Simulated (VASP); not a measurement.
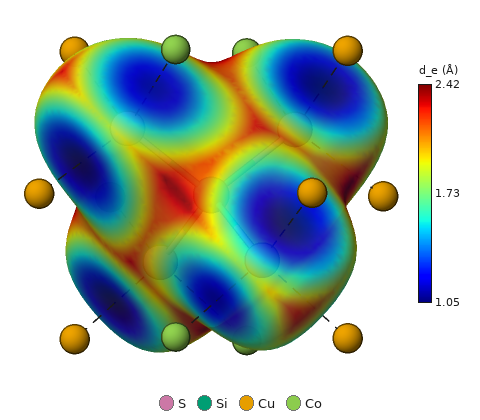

Hirshfeld surface computed for one SiS4 unit (covalently bonded non-metal atoms) in CoCu2SiS4 (I-42m), coloured by d_e. Dashed lines lead to the closest neighbours outside.

The surface is where the fragment's share of the procrystal density (the sum of the densities of spherically averaged neutral Hartree-Fock atoms) equals one half. d_i and d_e are the distances from the surface to the nearest nucleus inside and outside.

Origin of the cell: an entry of the Crystallography Open Database, as set up for an electronic-structure calculation.

```cif
data_structure
_symmetry_space_group_name_H-M 'I-42m'
_symmetry_Int_Tables_number 121
_cell_length_a 5.2644
_cell_length_b 5.2644
_cell_length_c 10.3160
_cell_angle_alpha 90.000
_cell_angle_beta 90.000
_cell_angle_gamma 90.000
_cell_volume 285.90
loop_
_atom_site_label
_atom_site_type_symbol
_atom_site_symmetry_multiplicity
_atom_site_Wyckoff_symbol
_atom_site_fract_x
_atom_site_fract_y
_atom_site_fract_z
_atom_site_occupancy
Cu1 Cu 4 d 0.50000 0.00000 0.25000 1
Co1 Co 2 a 0.00000 0.00000 0.00000 1
S1 S 8 i 0.23020 0.76980 0.37670 1
Si1 Si 2 b 0.50000 0.50000 0.00000 1
```

### What is the shortest distance from the fragment to an atom outside it?

S–Cu, 2.28 Å.

### How is the surface shared among contacts (nearest atom inside ··· nearest atom outside)?

S···Cu 64 %, S···Co 28 %, S···S 4.5 %, Si···Cu 1.9 %, Si···Co 1.2 %. The surface faces 12 neighbours with more than 2 % of its area each: 8 Cu + 4 Co.

### Give the size and shape of the surface.

It encloses about 86 Å³, has an area of about 110 Å² and a globularity of 0.86 (1 for a sphere).

The PBE single point behind this (8 atoms in its input) took 13 min of wall time on one MPI rank of Intel Xeon 6975P-C (Granite Rapids). Launch command: `mpirun -np 1 vasp_std > vasp.out`. The host was shared with other jobs, which can slow a run.
